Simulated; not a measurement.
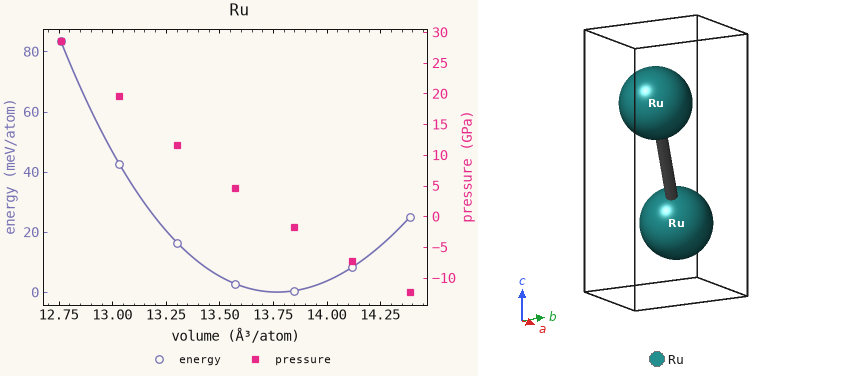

The picture above shows the energy and pressure against volume for Ru, space group P6_3/mmc (No. 194). The conventional cell is drawn beside the plot.

Cell as given: a = 2.706 Å, b = 2.706 Å, c = 4.282 Å, α = 90.00°, β = 90.00°, γ = 120.00°; 2 atoms.

How it was computed, with an electronic-structure code: plane-wave DFT, no spin polarisation; energies at scaled volumes of the given cell, shape and fractions fixed, counted from the fit's minimum, third-order Birch-Murnaghan fit. Level: PBE.

- k mesh: 11×11×6
- occupations: Fermi–Dirac
- smearing width: 0.05 eV
- potentials: built-in PAW
- wave cutoff: 420 eV
- density cutoff: 1680 eV

Question: How stiff is the solid, and where is its volume at rest?

Answer: A third-order Birch–Murnaghan fit gives V0 = 13.77 Å³/atom, B0 = 312 GPa and B′ = 4.8.

Question: What does the pressure do across the range?

Answer: It falls from 28.49 GPa at volume 12.76 Å³/atom to −12.34 GPa at 14.39 Å³/atom, and changes sign near 13.77 Å³/atom.

Keep in mind: the atomic fractions, and in a volume scan the shape, are frozen while scaling, which makes layered, chain and framework solids too stiff.

The computed values:

| volume (Å³/atom) | energy (meV/atom) | pressure (GPa) |
| --- | --- | --- |
| 12.76 | 83.32 | 28.49 |
| 13.03 | 42.73 | 19.59 |
| 13.30 | 16.38 | 11.66 |
| 13.57 | 2.74 | 4.58 |
| 13.85 | 0.42 | −1.72 |
| 14.12 | 8.19 | −7.34 |
| 14.39 | 24.96 | −12.34 |

Cost: the PBE equation of state behind this (2 atoms in its input) took 6.2 s on 2 threads of Intel Xeon Platinum 8375C (Ice Lake). The host was shared with other jobs. The program was a development build.
